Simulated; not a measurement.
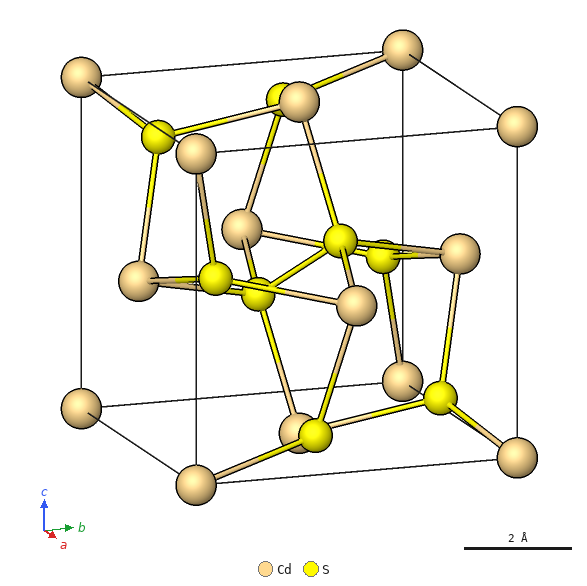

View slightly off an axis, drawn as a ball-and-stick model. Thin lines show the conventional unit cell, with boundary atoms drawn in all their periodic places.

The box has a = 6.40 Å, b = 6.40 Å, c = 6.40 Å, α = 90.00°, β = 90.00°, γ = 90.00°.

### What ratio of elements does the structure have?

CdS2. The cell holds 4 Cd, 8 S, counting shared atoms by their share.

### State the space group and its number.

Pa-3 (No. 205), with Cd on 4a and S on 8c.

### To which structure type does it belong?

Pyrite.

### Which atoms are bonded to S?

Three Cd and one S in a distorted tetrahedral arrangement (about 2.7 Å to Cd, 2.1 Å to S).

The structure was taken from a structure listed in the Materials Project. Earlier steps of the study may have refined or changed the cell and positions. The program was used for an electronic-structure calculation on it.

Timing: the r2SCAN single point behind this (12 atoms in its input) took 3.1 min (wall time) on one thread of Intel Xeon at 2.7 GHz, with a peak memory of 1.6 GiB. The host was shared, and the program was a development build.
